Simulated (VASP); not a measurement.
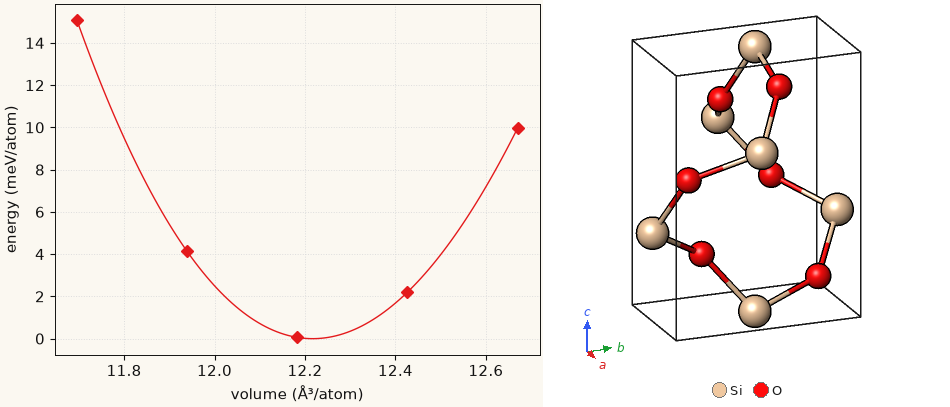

The plot gives the computed energy against volume for SiO₂, space group P3_121 (No. 152). The conventional cell is drawn beside the plot.

Starting cell:
```cif
data_structure
_symmetry_space_group_name_H-M 'P 1'
_symmetry_Int_Tables_number 1
_cell_length_a 4.8596
_cell_length_b 4.8596
_cell_length_c 5.3610
_cell_angle_alpha 90.000
_cell_angle_beta 90.000
_cell_angle_gamma 120.000
_cell_volume 109.64
loop_
_atom_site_label
_atom_site_type_symbol
_atom_site_fract_x
_atom_site_fract_y
_atom_site_fract_z
_atom_site_occupancy
Si1 Si 0.46343 0.00000 0.33333 1
Si2 Si 0.00000 0.46343 0.66667 1
Si3 Si 0.53657 0.53657 0.00000 1
O1 O 0.86718 0.58904 0.88921 1
O2 O 0.72186 0.13282 0.55588 1
O3 O 0.41096 0.27814 0.22255 1
O4 O 0.13282 0.72186 0.44412 1
O5 O 0.58904 0.86718 0.11079 1
O6 O 0.27814 0.41096 0.77745 1
```

Calculation (VASP 6.6.1): plane-wave DFT, no spin polarisation; energies at scaled volumes of the given cell, shape and fractions fixed, counted from the fit's minimum, third-order Birch-Murnaghan fit. Level: LDA.

```csv
setting,value
k mesh,6×6×4
occupations,Gaussian
smearing width,0.02 eV
potentials,"VASP PAW LDA potentials, recommended"
wave cutoff,520 eV
```

From this curve and the settings, what does the calculation give for the pressure at the same points?

The pressure falls from 9.34 GPa at volume 11.70 Å³/atom to −7.07 GPa at 12.67 Å³/atom, and changes sign near 12.20 Å³/atom.

| volume (Å³/atom) | pressure (GPa) |
| --- | --- |
| 11.70 | 9.34 |
| 11.94 | 4.60 |
| 12.18 | 0.31 |
| 12.43 | −3.57 |
| 12.67 | −7.07 |

Note: the atomic fractions, and in a volume scan the shape, are frozen while scaling, which makes layered, chain and framework solids too stiff.

Timing: 6 timed runs behind this (LDA equation of state; inputs of 9 atoms) needed 12 to 68 s of wall time each (median 13 s), on 4 MPI ranks of Intel Xeon Platinum 8488C (Sapphire Rapids). Launch command: `mpirun -np 4 vasp_std > vasp.out`. The hosts were shared with other jobs, which can slow a run.
